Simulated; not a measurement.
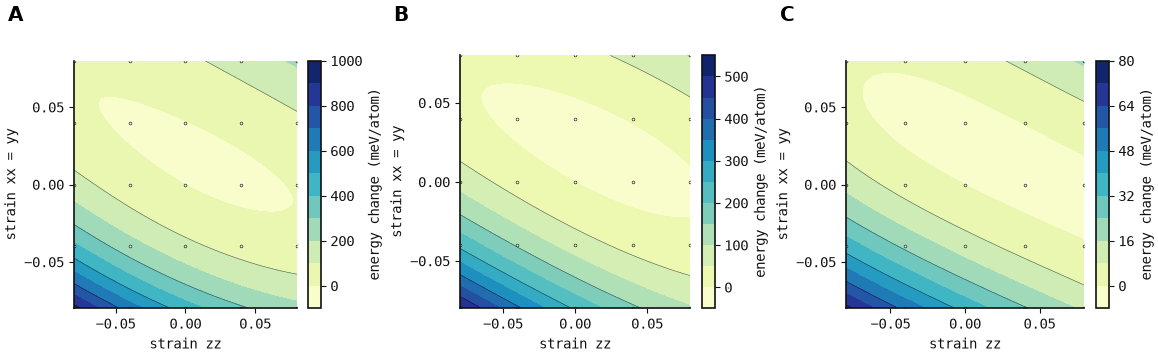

Each panel shows the map of the energy change over strain zz and strain xx = yy for one of these solids: CdS, F-43m (No. 216), 24.6 Å³/atom; Cs, Im-3m (No. 229), 110.4 Å³/atom; Pd, Fm-3m (No. 225), 14.7 Å³/atom.

Method: biaxial strain in the xy plane and strain along z of a crystal, fractional coordinates fixed, by plane-wave density functional theory with PAW datasets, free energies less that of the undisturbed cell, pressure positive in compression. Level: PBE, no spin polarisation.

Match the panels to the solids.

A is Pd (energy change from −11 meV/atom to 941 meV/atom); B is CdS (energy change from −11 meV/atom to 511 meV/atom); C is Cs (energy change from −2.09 meV/atom to 74.53 meV/atom).

For CdS, limits of the calculation: reference crystal is not relaxed.

For Cs, limits of the calculation: reference crystal is not relaxed.

For Pd, limits of the calculation: reference crystal is not relaxed.

Cost: 75 of the runs behind this (PBE single point) needed 2.1 to 11 s of wall time each (median 6.1 s), on one thread of Arm Neoverse V1 or Arm Neoverse V2. The hosts were shared, so the times are rough. The program was a development build.
